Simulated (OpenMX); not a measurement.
**Energy of ZrH2 along an even scaling of the cell**

System: ZrH2 (Fm-3m, 3 atoms in the cell).
Method: Kohn-Sham DFT of a periodic cell, PBE, OpenMX 2013 PBE set, no spin polarisation (OpenMX 3.8.5).

The 7 runs differ only in the geometry, by an even scaling of the cell at fixed fractional positions. The structure derives from a Materials Project entry.

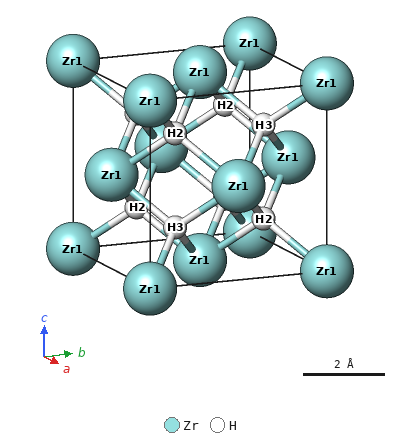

Figure 1. The structure of run 4 (ball-and-stick view of the cell 4 times as large as that of the calculation, set on its symmetry axes, seen slightly off an axis; atoms are numbered from 1 in the order of the input).

### Input of run 4
```
System.CurrrentDirectory             ./
System.Name                          ZrH2
DATA.PATH                            ./DFT_DATA13
level.of.stdout                      1
level.of.fileout                     0
Species.Number                       2
<Definition.of.Atomic.Species
  Zr  Zr7.0-s3p2d2           Zr_PBE13
  H   H6.0-s2p1              H_PBE13
Definition.of.Atomic.Species>

Atoms.Number                         3
Atoms.SpeciesAndCoordinates.Unit     FRAC
<Atoms.SpeciesAndCoordinates
    1  Zr    0.0000000000    0.0000000000    0.0000000000   6.000  6.000
    2  H     0.2500000000    0.2500000000    0.2500000000   0.500  0.500
    3  H     0.7500000000    0.7500000000    0.7500000000   0.500  0.500
Atoms.SpeciesAndCoordinates>

Atoms.UnitVectors.Unit               Ang
<Atoms.UnitVectors
     0.0000000000    2.4092250000    2.4092250000
     2.4092250000    0.0000000000    2.4092250000
     2.4092250000    2.4092250000    0.0000000000
Atoms.UnitVectors>

scf.XcType                           GGA-PBE
scf.SpinPolarization                 off
scf.ElectronicTemperature            580.226
scf.energycutoff                     400.0
scf.maxIter                          100
scf.EigenvalueSolver                 band
scf.Kgrid                            11 11 11
scf.Mixing.Type                      rmm-diisk
scf.Init.Mixing.Weight               0.05
scf.Min.Mixing.Weight                0.001
scf.Max.Mixing.Weight                0.3
scf.Mixing.History                   25
scf.Mixing.StartPulay                8
scf.criterion                        1.0e-8
scf.stress.tensor                    on
MD.Type                              nomd
```

Command:
```bash
openmx ZrH2.dat -nt 1 > ZrH2.std
```

Run 6 has the same physical settings and fractional positions; its lattice vectors (Å) are:
```
   0.000000    2.440929    2.440929
   2.440929    0.000000    2.440929
   2.440929    2.440929    0.000000
```

### Results, with one run withheld

| run | volume per atom (Å³) | free energy per atom, from the lowest run given (meV) |
| --- | --- | --- |
| 1 | 8.763 | 16.86 |
| 2 | 8.950 | 7.49 |
| 3 | 9.136 | 1.96 |
| 4 | 9.323 | 0.00 |
| 5 | 9.509 | 1.11 |
| 6 | 9.696 | ? |
| 7 | 9.882 | 11.69 |

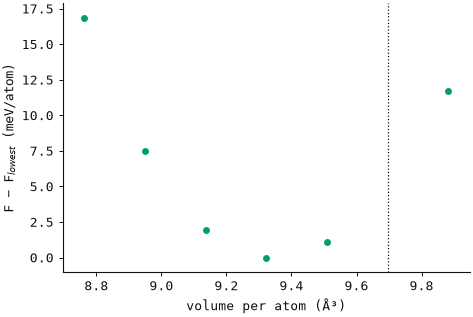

Figure 2. Free energy per atom of the runs given; the dotted line marks run 6.

Fit the runs given and predict run 6.

A cubic polynomial in V^(−2/3) (the Birch–Murnaghan form), fitted to the 6 runs given, misses them by at most 0.03 meV per atom. With x = V^(−2/3) − 0.22696 Å⁻², it reads F = 0.37856 + 542.96 x + 1.7325e+05 x² + 21707 x³ (meV per atom). At run 6 it gives 5.13 meV per atom, and the run itself gives 5.08. The fit has its minimum at 9.345 Å³ per atom, where V d²F/dV² gives 134 GPa: the bulk modulus at this level, since symmetry fixes the shape and the positions.

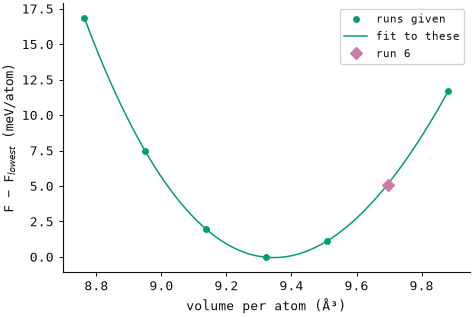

Figure 3. The fit and the withheld run.

### Some lines of the output (run 6)
```
[...]
  Cell_Volume =    196.287175444105 (Bohr^3)
        Total energy (Hartree) at MD = 1
   kloop=0
   kloop=1
   kloop=665
```

Notes: With a small basis of atomic orbitals these values can differ much from converged plane-wave results.

Timing: 7 timed runs behind this (PBE single point; inputs of 3 atoms) took 61 to 70 s of wall time each (median 64 s), on one thread of Arm Neoverse V2. The hosts were shared, so the times are rough.
